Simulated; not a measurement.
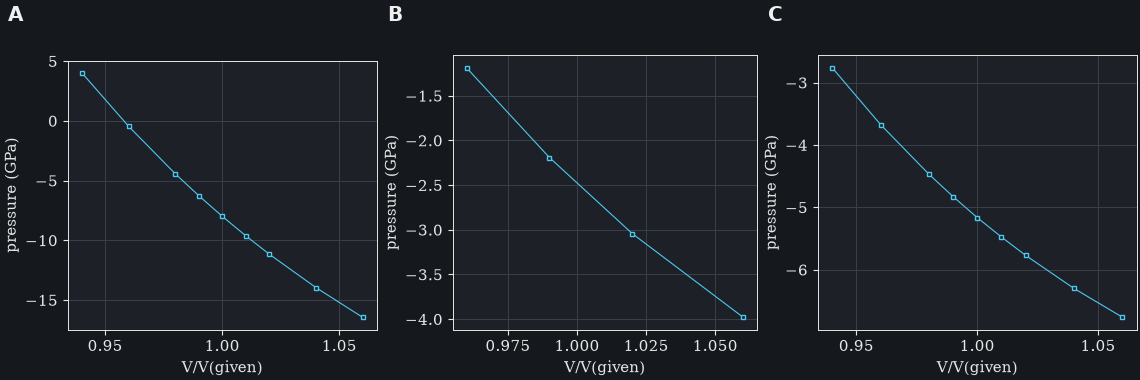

Each panel shows the pressure against V/V(given) for one of these solids: BePd, Pm-3m (No. 221), 11.1 Å³/atom; LiAg, Pm-3m (No. 221), 15.9 Å³/atom; Mg, P6_3/mmc (No. 194), 23.2 Å³/atom.

Calculation: periodic Kohn-Sham DFT of a crystal at fixed atoms, scaled to the stated factor times the given cell; pressure positive in compression, energy less spherical unpolarised free atoms. Level: LDA.

> Match the panels to the solids.

A is BePd (pressure from −16.5 GPa to 4.0 GPa); B is Mg (pressure from −3.978 GPa to −1.187 GPa); C is LiAg (pressure from −6.761 GPa to −2.763 GPa).

For LiAg, limits of the calculation: the volumes run don't bracket the minimum of the energy, so any equilibrium value is extrapolated.

For Mg, limits of the calculation: no gap: field gradients move with the k mesh; the volumes run don't bracket the minimum of the energy, so any equilibrium value is extrapolated; the atomic fractions, and in a volume scan the shape, are frozen while scaling, which makes layered, chain and framework solids too stiff.

Run times: 22 timed runs behind this (inputs of 2 atoms) took 1.5 to 9.8 s of wall time each (median 5.3 s), on one thread of Arm Neoverse V1 or Arm Neoverse V2. The hosts were shared with other jobs. The program was a development build.
